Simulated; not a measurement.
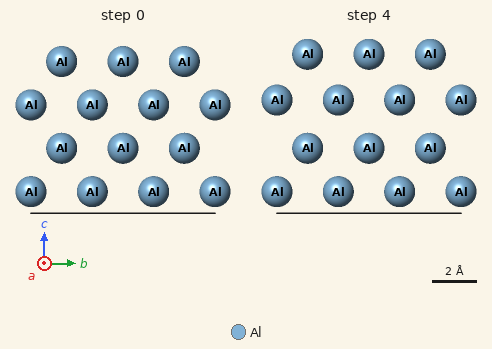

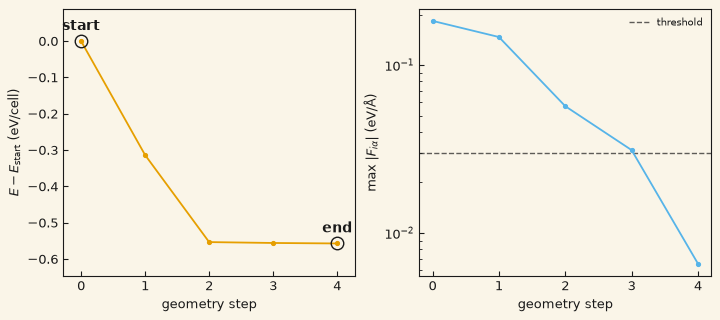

First and last geometry of a constrained relaxation of a slab of composition Al (cut from the Fm-3m phase), with the history of the run. Style: spheres-only. Shown: the cell of the calculation, outlined in the plane, without the vacuum (origin shifted), along the a axis.

Case: clean slab, lower planes held. The slab is the (1 0 0) face of Al. 18 atoms are held fixed.

Method: DFT PBE+D3(BJ), scalar-relativistic, plane waves, PAW. (plane-wave cutoff 420 eV; k-point mesh 3 × 3 × 1; occupations gaussian; smearing width 0.1 eV; no spin polarisation; dipole correction; atoms relaxed in a fixed cell; force threshold 0.03 eV/Å; at most 70 steps)

Question: Read the history and describe the run.

Answer: It converged. The largest moves, 0.33 Å, are those of Al atoms. The cell doesn't change. Some distances before and after: Al–Al 2.816 → 2.978 Å, Al–Al 2.816 → 2.895 Å. The energy falls by 0.557 eV per cell of the calculation in 4 geometry steps. Largest force component left free by the constraints: 0.18 eV/Å at the start, 0.0066 eV/Å at the end.

Timing: a run of the PBE+D3(BJ) relaxation behind this (36 atoms in its input) took 46 s (wall time) on 4 threads of Intel Xeon Platinum 8488C (Sapphire Rapids), with a peak memory of 2.2 GiB. The host was shared, so the time is rough. The program was a development build.
